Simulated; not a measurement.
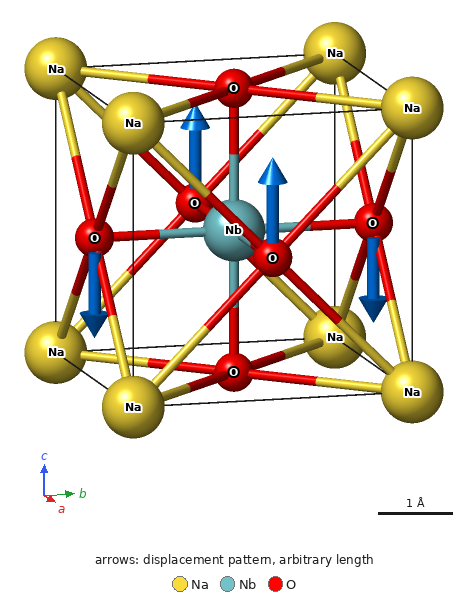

One vibrational mode of solid NaNbO3 relaxed at 7 GPa at the zone centre. The blue arrows are the displacements of the atoms (eigenvector over the root of the mass), of arbitrary overall length and sign. The picture is a ball-and-stick view of the cell of the calculation, seen slightly off an axis.

These are results of DFT PBE, scalar-relativistic, plane waves, PAW, not measurements.

The input:
```yaml
crystal:
  lattice:
    - [3.9292568055, 0.0, 0.0]
    - [0.0, 3.9292568055, 0.0]
    - [0.0, 0.0, 3.9292568055]
  atoms:
    - { symbol: Na, position: [0.0, 0.0, 0.0] }
    - { symbol: Nb, position: [0.5, 0.5, 0.5] }
    - { symbol: O, position: [0.5, 0.5, 0.0] }
    - { symbol: O, position: [0.0, 0.5, 0.5] }
    - { symbol: O, position: [0.5, 0.0, 0.5] }
basis:
  ecutwfc: 420
kpoints:
  mp_grid: { grid: [8, 8, 8] }
hamiltonian:
  xc: pbe
scf:
  occupations: { method: fixed }
output:
  eigenvalues: true
phonons:
  method: dfpt
  dielectric: true
  rigid_motions: translations
  eigenvectors: true
```

Run as
```bash
dft run input.yaml --threads 1 --pin off --max-ram 1228MiB --backend cpu --events-out ev --progress --plain --runs-dir out
```

Frequencies are those without the non-analytic (LO–TO) term.

Give the symmetry, activity and frequency of this mode.

Answer. This is the T₂u mode (triply degenerate; one member of the set is drawn) at 146 cm⁻¹, optical level 3 of 4, counted from below (1 lower level is imaginary, so the structure is unstable), silent by symmetry (neither infrared- nor Raman-active). The Na and Nb atoms stay at rest; all motion is along c; atoms of one kind move against one another, with no net shift of their sublattice.

Run time: the PBE phonon run behind this took 8.8 min on one thread of Arm Neoverse N1. The host was shared, and the program was a development build.
